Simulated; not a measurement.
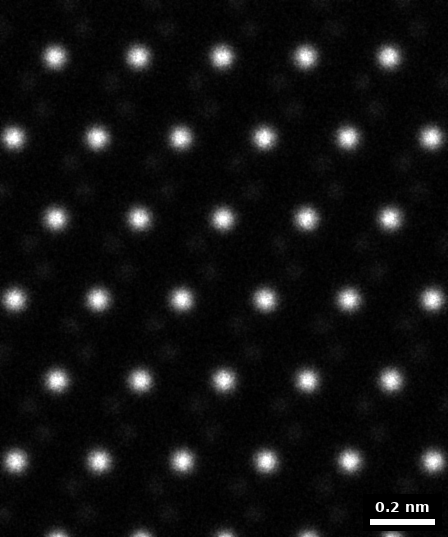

HAADF-like image of CuO (Cc, No. 9) along [011]. Simulated incoherent Z contrast: every atom adds Z^1.7 spread by a probe of 0.50 Å full width; channelling and multiple scattering are left out. The probe carries 15 % of its weight in a tail 2.5 times as wide. Shot noise was added. Model: the input geometry of a calculation.

### Describe what the image shows.

The projected structure repeats with a cell of 2.61 × 2.84 Å, 117°. The brightest columns hold 2 Cu per repeat. The O columns make no clear peak of their own: they are too faint or too near a brighter column. The shortest distance between visible columns is 2.61 Å in projection (between Cu columns). Along the beam the structure repeats every 6.18 Å (by the cell; the image doesn't show it).

Time and hardware: the calculation behind this (4 atoms in its input) took 3 s of wall time on 2 threads of Arm Neoverse V2. The host was shared, and the program was a development build.
